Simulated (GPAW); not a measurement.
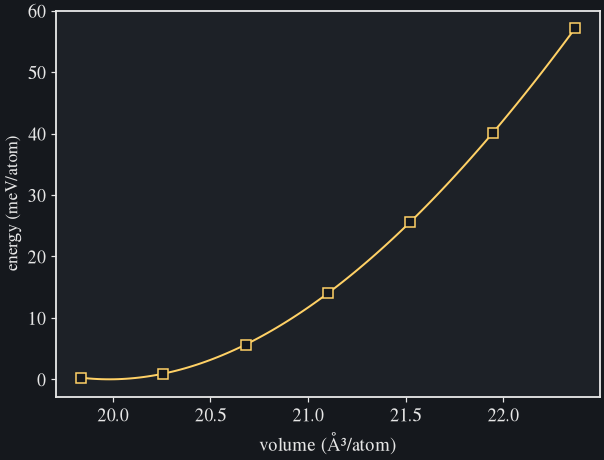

Plotted: energy against volume.

Method: PAW DFT in plane waves, on a grid or in atomic orbitals, no spin polarisation; energies at scaled volumes of the given cell, shape and fractions fixed, counted from the fit's minimum, third-order Birch-Murnaghan fit (GPAW 26.7.0). Level: LDA.

> For which of these solids was it computed?
A. CdSe, P6_3mc (No. 186)
B. Zn₂SeS, R3m (No. 160)
C. SnAu, P6_3/mmc (No. 194)

B, Zn₂SeS: energy from 0.26 meV/atom to 57.16 meV/atom, V0 19.98 Å³/atom, B0 79.1 GPa. The others give: SnAu, energy from 0.44 meV/atom to 27.04 meV/atom, V0 22.03 Å³/atom, B0 97.8 GPa; CdSe, energy from 0.08 meV/atom to 40.78 meV/atom, V0 27.09 Å³/atom, B0 58.1 GPa.

For CdSe, limits of the calculation: the atomic fractions, and in a volume scan the shape, are frozen while scaling, which makes layered, chain and framework solids too stiff.

For SnAu, limits of the calculation: spin-orbit coupling left out, heavy elements; the atomic fractions, and in a volume scan the shape, are frozen while scaling, which makes layered, chain and framework solids too stiff.

For Zn₂SeS, limits of the calculation: the atomic fractions, and in a volume scan the shape, are frozen while scaling, which makes layered, chain and framework solids too stiff.

Timing: 3 timed runs behind this (LDA equation of state; inputs of 4 atoms) needed 3.8 to 6.8 min of wall time each, on one thread of various Arm Neoverse and Intel Xeon processors. The hosts were shared, so the times are rough.
